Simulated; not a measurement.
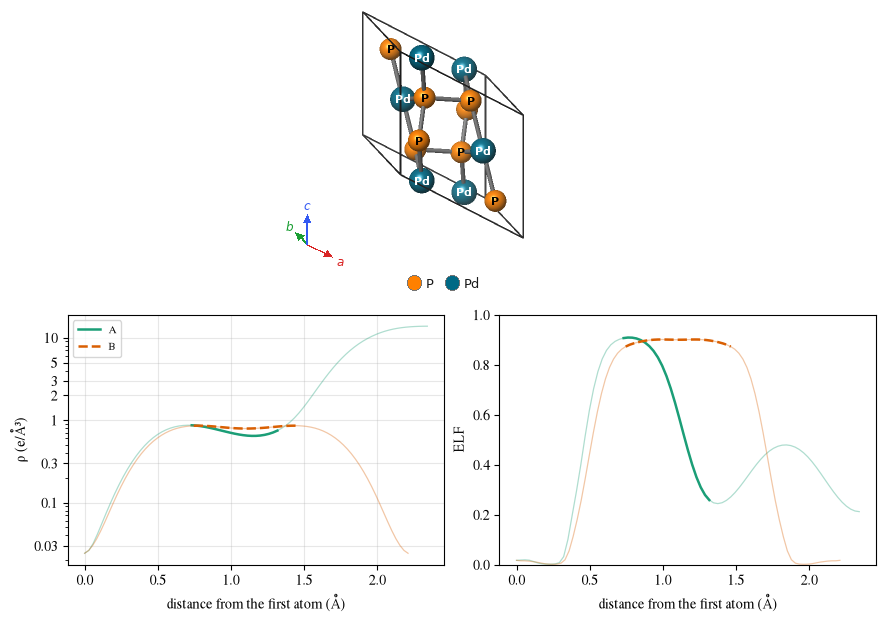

Figure 1: P$_{2}$Pd. Valence electron density and electron localisation function along straight lines between neighbouring atoms. Thin, pale parts lie inside the atomic spheres. The structure is drawn too.

Space group C2/c; a structure from a database of computed crystals, not necessarily the ambient phase; started from the database structure prototype, which need not be the ambient phase.

Level of theory: DFT, r2SCAN+rVV10, plane waves, PAW.

In a PAW calculation such maps are meaningful between the atoms, not at the nuclei.

```cif
data_structure
_symmetry_space_group_name_H-M 'P 1'
_symmetry_Int_Tables_number 1
_cell_length_a 6.8341
_cell_length_b 5.8603
_cell_length_c 5.8785
_cell_angle_alpha 90.000
_cell_angle_beta 121.836
_cell_angle_gamma 90.000
_cell_volume 200.02
loop_
_atom_site_label
_atom_site_type_symbol
_atom_site_fract_x
_atom_site_fract_y
_atom_site_fract_z
_atom_site_occupancy
P1 P 0.18781 0.12371 0.33483 1
P2 P 0.68781 0.62371 0.33483 1
P3 P 0.31219 0.62371 0.16517 1
P4 P 0.81219 0.12371 0.16517 1
P5 P 0.18781 0.87629 0.83483 1
P6 P 0.68781 0.37629 0.83483 1
P7 P 0.31219 0.37629 0.66517 1
P8 P 0.81219 0.87629 0.66517 1
Pd1 Pd 0.25000 0.75000 0.50000 1
Pd2 Pd 0.75000 0.25000 0.50000 1
Pd3 Pd 0.25000 0.25000 0.00000 1
Pd4 Pd 0.75000 0.75000 0.00000 1
```

Which curve belongs to which contact (P–P and P–Pd)? The first atom named is at distance zero.

Curve A: P–Pd (2.34 Å): the density is about 0.65 e/Å³ at the midpoint; the ELF peaks at about 0.90 in the valence shell of P, 0.8 Å from its nucleus, and is about 0.45 at the midpoint. Curve B: P–P (2.21 Å): ρ at the midpoint is about 0.79 e/Å³; the ELF peaks at about 0.90 between the atoms, as expected for localised, covalent bonding.

Cost: the r2SCAN+rVV10 relaxation behind this (6 atoms in its input) took 2.1 min on 2 threads of Arm Neoverse V1, with a peak memory of 0.87 GiB. Command: `dft run input.yaml --threads 2 --pin off --max-ram 2211MiB --backend cpu --events-out ev --progress --plain --runs-dir out`. The host was shared, and the program was a development build.
